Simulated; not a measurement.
A series of calculations on RhPb

**1. Relaxation**

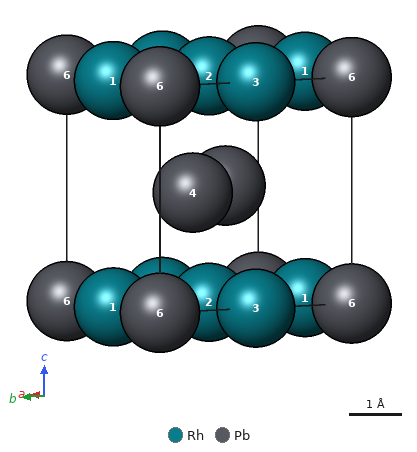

Starting structure of crystalline RhPb (set up in P6/mmm). A spheres-only model of the cell of the calculation, seen from a free direction.

Method: DFT r2SCAN, scalar-relativistic, plane waves, PAW.

The input:
```yaml
crystal:
  lattice:
    - [5.6779990289, 0.0, 0.0]
    - [-2.8389995144, 4.9172914017, 0.0]
    - [0.0, 0.0, 4.428]
  atoms:
    - { symbol: Rh, position: [0.5, 0.0, 0.0] }
    - { symbol: Rh, position: [0.5, 0.5, 0.0] }
    - { symbol: Rh, position: [0.0, 0.5, 0.0] }
    - { symbol: Pb, position: [0.3333333333, 0.6666666667, 0.5] }
    - { symbol: Pb, position: [0.6666666667, 0.3333333333, 0.5] }
    - { symbol: Pb, position: [0.0, 0.0, 0.0] }
basis:
  ecutwfc: 500
kpoints:
  mp_grid: { grid: [6, 6, 8] }
hamiltonian:
  xc: r2scan
scf:
  occupations: { method: gaussian, width: 0.1 }
output:
  forces: true
  stress: true
  eigenvalues: true
  write_density: true
  write_potential: true
  elf: true
  volumetric_format: npy
relax:
  adjacent_minimum: "off"
  f_tol: 0.005
  max_steps: 80
  cell: { stress_tol: 0.05 }
```

Command:
```bash
dft run input.yaml --threads 1 --pin off --max-ram 2560MiB --backend cpu --events-out ev --progress --plain --runs-dir out
```

> Where does the relaxation end?

The atoms keep their places relative to the cell (all moves are under 0.005 Å). Cell: a = b 5.678 → 5.705 Å (+0.5 %), c 4.428 → 4.459 Å (+0.7 %). Volume +1.7 %. Some distances before and after: Rh1–Pb4 2.755 → 2.772 Å, Rh1–Rh2 2.839 → 2.852 Å, Rh1–Pb6 2.839 → 2.852 Å. The space group stays P6/mmm (No. 191). The energy falls by 13.7 meV per cell of the calculation in 2 accepted moves (4 points after the start). All forces vanish by symmetry, so only the cell relaxes. The pressure goes from 2.14 to 0.00 GPa. The line search rejected the trial step at point 1 of the run, counted from 0. At 1 point the geometry stayed and the basis and grid were re-selected for the new cell (energy shift of 0.2 meV per cell of the calculation at most each time). Cost: 72 s on 1 thread of Intel(R) Xeon(R) 6975P-C (Granite Rapids), with other jobs on the host, peak memory 0.92 GiB.

**2. A change**

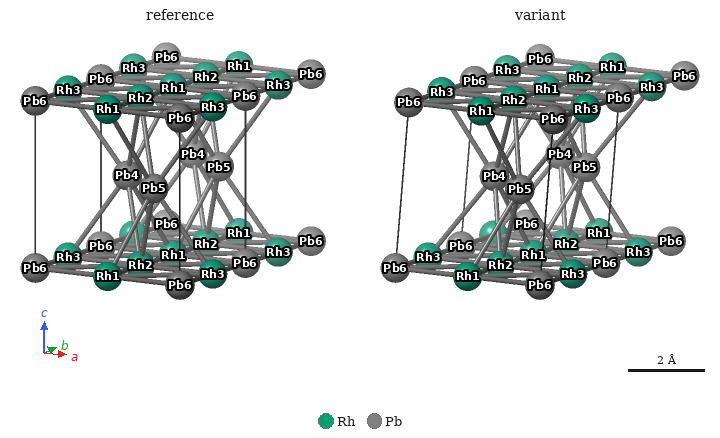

Left: crystalline RhPb (set up in P6/mmm). Right: the same structure after one change, at the same scale. Style: ball-and-stick. Shown: the cell of the calculation, repeated 1 × 2 × 1 with one cell outlined, slightly off an axis.

Method: DFT r2SCAN, scalar-relativistic, plane waves, PAW. Settings: plane-wave cutoff 500 eV; k-point mesh 6 × 6 × 8; occupations gaussian; smearing width 0.1 eV; no spin polarisation.

What distinguishes the right structure from the left one?

Answer. Shear of c along a, +12.0 %, is applied. The cell is then held and the atoms relaxed.

What does the change do?

Answer. The energy rises by 45.8 meV per atom. The pressure goes from 0.0 to 1.1 GPa. The principal stresses (compression positive) are 7.3 GPa along [2 0 −3], 0.5 GPa along [1 2 0], −4.5 GPa along [1 0 1]. The drawn cell changes at constant volume: a = b unchanged at 5.705 Å, c 4.459 → 4.491 Å (+0.7 %), α 90.0° → 93.4°, β 90.0° → 83.2°. The largest moves relative to the cell, 0.016 Å, are those of Pb4 and Pb5. Pb4 goes along [1 2 0]. Rh stays in place. Among the bonded contacts that change: Pb–Rh 2.772 → 2.649 to 2.923 Å. The space group (tolerance 0.01 Å) goes from P6/mmm (No. 191) to C2/m (No. 12).

**3. Series**

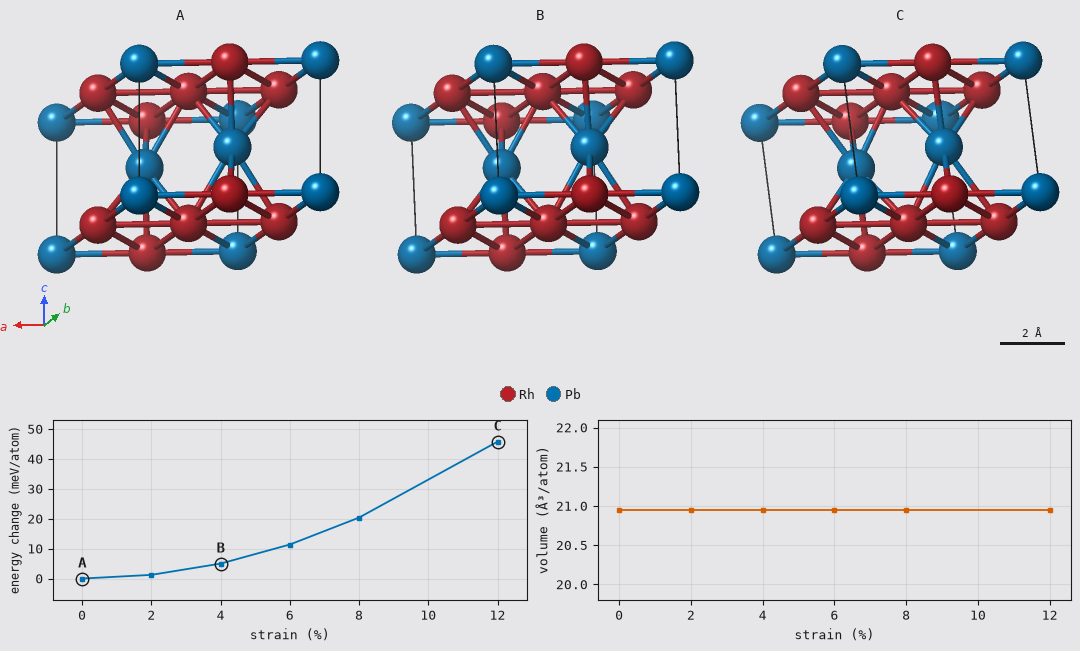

Members of a series of calculations on crystalline RhPb (set up in P6/mmm), marked on the first curve. A ball-and-stick model of the cell of the calculation, seen from a free direction.

Method: DFT r2SCAN, scalar-relativistic, plane waves, PAW. Set-up: plane-wave cutoff 500 eV; k-point mesh 6 × 6 × 8; occupations gaussian; smearing width 0.1 eV; no spin polarisation.

Describe the series.

Shear of c along a, cell held, atoms relaxed. A (strain 0.0 %): energy change 0.0 meV/atom, volume 20.95 Å³ per atom. B (strain 4.0 %): energy change 5.0 meV/atom, volume 20.95 Å³ per atom. C (strain 12.0 %): energy change 45.8 meV/atom, volume 20.95 Å³ per atom. The rest compares A with C. The drawn cell changes at constant volume: a = b unchanged at 5.705 Å, c 4.459 → 4.491 Å (+0.7 %), α 90.0° → 93.4°, β 90.0° → 83.2°. Near-neighbour distances before and after: Pb–Rh 2.772 → 2.649 to 2.923 Å.
